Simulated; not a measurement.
System: NiI₂, space group R-3m, 3 atoms in the primitive cell.

Space group R-3m:H (No. 166). a = 3.892 Å, b = 3.892 Å, c = 19.634 Å, α = 90.00°, β = 90.00°, γ = 120.00°
```
atom  site  symmetry       x       y       z
   I    6c        3m  0.6667  0.3333  0.0833
  Ni    3a       -3m  0.0000  0.0000  0.0000
```

PBEsol, built-in PAW, collinear spin, ferromagnetic start, no spin-orbit coupling, 8×8×8 k mesh in the self-consistent step, 420 eV cutoff, Fermi-Dirac smearing of 0.05 eV.

What does the calculation give for the electronic structure?

It is a metal. The density of states is about 0.75 per eV and cell at the Fermi level (mean within 0.1 eV) and changes fast nearby: within 0.3 eV it runs from 0.49 to 2.4 per eV and cell. The two spin channels differ: the cell has a net moment of 1.9 μB, with spin up in the majority. Over the range shown, the centre of the Ni d weight lies 1.6 eV below the Fermi level, and about 87 % of the shell is filled. The centres of the two spins are 1.3 eV apart (the exchange splitting).

The density of states comes from the program's own step for it, whose mesh and broadening can differ from those of the self-consistent step. The run ends ferromagnetic, with 1.91 μB a cell. Semilocal functionals often make such compounds metallic where correlation or magnetic order opens a gap, which also shifts bond lengths. Forces of over 1 eV/Å show positions far from the minimum, so gaps and moduli don't describe the material at rest. Spin-orbit coupling is left out, which matters for I. The magnetic state is the one that this start led to; another may lie lower. The PAW data sets were made with another functional. The cell is at −3 GPa in this functional.

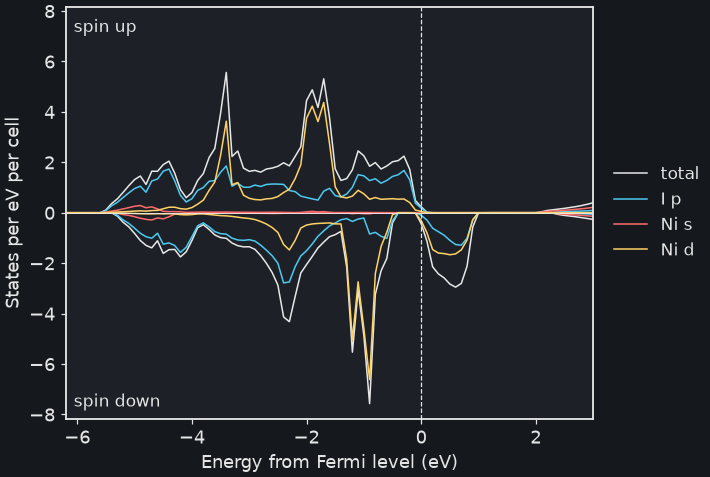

Density of states. Energies are counted from the Fermi level. The partial curves are projected on Löwdin-orthogonalised atomic shells. Spin-down states are drawn negative.

Timing: the run behind this (3 atoms in its input) took 39 s on 2 threads of Arm Neoverse V1, with a peak memory of 0.67 GiB. Command: `dft run input.yaml --threads 2 --pin off --max-ram 5632MiB --backend cpu --events-out ev --progress --plain --runs-dir out`. The host was shared, so the time is rough. The program was a development build.
